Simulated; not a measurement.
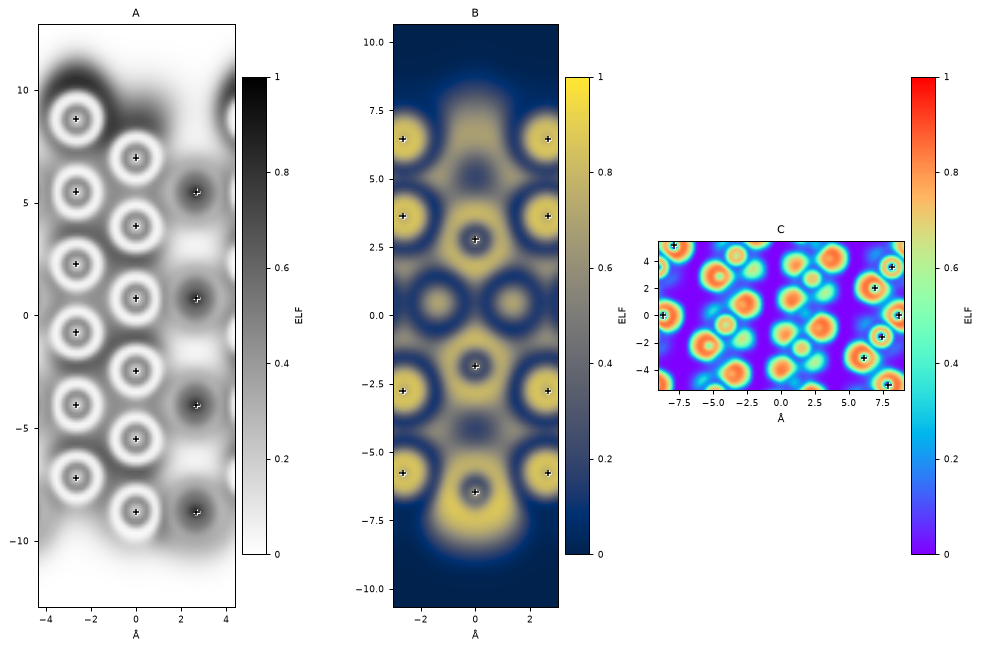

The electron localisation function of 3 systems, each on a plane through atoms (crosses mark nuclei in the plane).

These are results of DFT PBE, scalar-relativistic, plane waves, PAW, not measurements.

System 1: Mg₃Au (slab), the (110) plane of the calculation cell, a cut from vacuum to vacuum. Not relaxed (largest force component 0.7 eV/Å).

System 2: Hf₂Si (slab), the (11̄0) plane of the calculation cell, a cut from vacuum to vacuum. 

```cif
data_structure
_symmetry_space_group_name_H-M 'P 1'
_symmetry_Int_Tables_number 1
_cell_length_a 5.1932
_cell_length_b 5.3306
_cell_length_c 28.0994
_cell_angle_alpha 90.000
_cell_angle_beta 90.000
_cell_angle_gamma 119.151
_cell_volume 679.34
loop_
_atom_site_label
_atom_site_type_symbol
_atom_site_fract_x
_atom_site_fract_y
_atom_site_fract_z
_atom_site_occupancy
Si1 Si 0.25000 0.00000 0.26930 1
Si2 Si 0.75000 0.00000 0.26930 1
Hf1 Hf 0.25000 0.50000 0.29420 1
Hf2 Hf 0.59297 0.18594 0.35137 1
Hf3 Hf 0.90703 0.81406 0.35137 1
Hf4 Hf 0.25000 0.50000 0.40117 1
Si3 Si 0.75000 0.00000 0.43307 1
Si4 Si 0.25000 0.00000 0.43307 1
Hf5 Hf 0.75000 0.50000 0.46299 1
Hf6 Hf 0.09293 0.18585 0.51565 1
Hf7 Hf 0.40707 0.81415 0.51565 1
Hf8 Hf 0.75000 0.50000 0.56721 1
Si5 Si 0.25000 0.00000 0.59820 1
Si6 Si 0.75000 0.00000 0.59820 1
Hf9 Hf 0.25000 0.50000 0.62860 1
Hf10 Hf 0.59084 0.18167 0.68115 1
Hf11 Hf 0.90916 0.81833 0.68115 1
Hf12 Hf 0.25000 0.50000 0.72898 1
```

System 3: WN₂, the (111) plane of the conventional cell. Space group R-3m.

```
CELL_PARAMETERS angstrom
3.01780 0.00000 0.00000
-1.50890 2.61349 0.00000
0.00000 0.00000 17.15316
ATOMIC_POSITIONS crystal
W 0.00000 0.00000 0.00000
W 0.66667 0.33333 0.33333
W 0.33333 0.66667 0.66667
N 0.00000 0.00000 0.27272
N 0.66667 0.33333 0.60605
N 0.33333 0.66667 0.93939
N 0.66667 0.33333 0.06061
N 0.33333 0.66667 0.39395
N 0.00000 0.00000 0.72728
```

### Match each panel to its system.

Panel A is system 1, Mg₃Au: the plane holds Mg and Au. Mg–Au (2.68 Å): the ELF is about 0.45 at the midpoint. Panel B is system 2, Hf₂Si: the plane holds Si and Hf. Hf–Si (2.76 Å): the ELF peaks at about 0.80 in the valence shell of Si, 0.9 Å from its nucleus, and is about 0.40 at the midpoint. Panel C is system 3, WN₂: the plane holds W and N. W–N (2.03 Å): the ELF peaks at about 0.80 in the valence shell of N, 0.6 Å from its nucleus, and drops to about 0.25 between the two atoms.

Run times: 3 timed runs behind this (PBE single point; inputs of 3 to 18 atoms) took 6 s to 10 min of wall time each, on 4 threads of Arm Neoverse V1 or Arm Neoverse V2. Launch command of the longest: `dft run input.yaml --threads 4 --pin off --max-ram 9216MiB --backend cpu --events-out ev --progress --plain --runs-dir out`. The hosts were shared with other jobs. The program was a development build.
